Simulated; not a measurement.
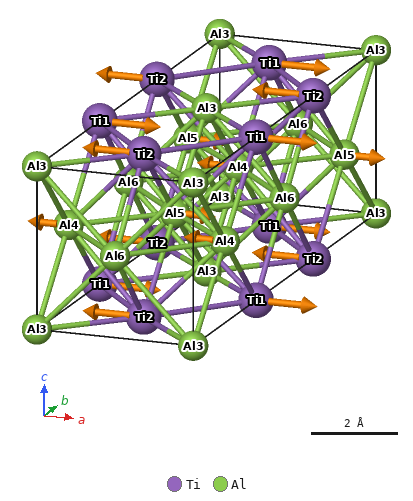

The lowest optical mode of crystalline TiAl$_{2}$, space group Cmmm (No. 65), at the zone centre. The orange arrows give the relative displacements of the atoms. Style: ball-and-stick. Shown: the conventional cell (2 times the calculation's cell), slightly off an axis. Lengths and directions refer to the drawn axes.

Theory: DFT PBEsol, scalar-relativistic, plane waves, PAW. Settings: plane-wave cutoff 420 eV; k-point mesh 10 × 10 × 10; occupations fermi dirac; smearing width 0.15 eV; no spin polarisation.

The frequencies depend somewhat on the k-mesh and the smearing.

Is this crystal at a minimum with respect to the drawn distortion?

Yes: this softest mode has a real frequency, and so have all others here. That speaks for this wave vector alone: the rest of the zone isn't judged here. This is the B₁g mode at 220 cm⁻¹, the lowest optical level, Raman-active by symmetry. The Al (2a) and Al (2c) atoms stay at rest; all motion is along a; atoms of one kind move against one another, with no net shift of any sublattice; the kinetic energy is shared as Ti 82 %, Al 18 %.

A run of the PBEsol phonon calculation behind this needed 5.6 min of wall time on 2 threads of Intel Xeon Platinum 8259CL (Skylake/Cascade Lake), with a peak memory of 1.9 GiB. The command was `dft run input.yaml --threads 2 --pin off --max-ram 7168MiB --backend cpu --events-out ev --progress --plain --runs-dir out`. The host was shared, and the program was a development build.
